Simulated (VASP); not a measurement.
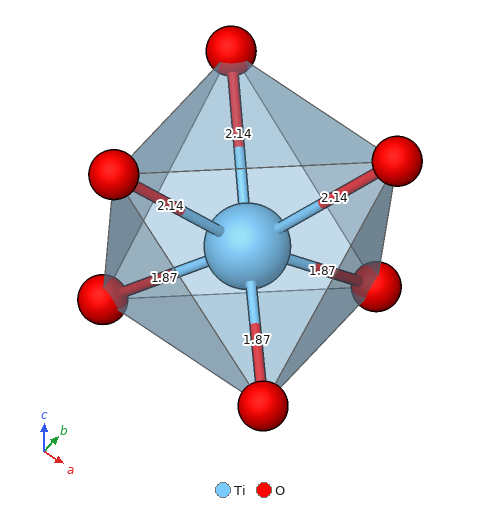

The TiO6 unit about Ti in BaTiO3. Source: an entry of the Crystallography Open Database, as set up for an electronic-structure calculation.

BaTiO3, space group R3m:H (No. 160), a = 5.655 Å, b = 5.655 Å, c = 6.955 Å, α = 90.00°, β = 90.00°, γ = 120.00°

```tsv
site	Wyckoff	x	y	z
Ba	3a	0.0000	0.0000	0.0000
Ti	3a	0.3333	0.6667	0.1512
O	9b	0.4970	0.5030	0.0116
```

Give the distortion indices.

Answer. It is closest to the octahedron.

```csv
measure,value
mean bond length,2.007 Å
bond-length distortion index (Baur),0.066
effective coordination number (Hoppe),5.09
shape measure against the octahedron,0.15
shape measure against the trigonal prism,16.80
centre off the ligands' centroid by,0.19 Å
polyhedral volume,10.70 Å³
quadratic elongation,1.009
bond-angle variance,16.7 deg²
```

Timing: the PBEsol single point behind this (5 atoms in its input) took 68 s of wall time on 2 MPI ranks of Intel Xeon Platinum 8375C (Ice Lake). The command was `mpirun -np 2 vasp_std > vasp.out`. The host was shared, so the time is rough.
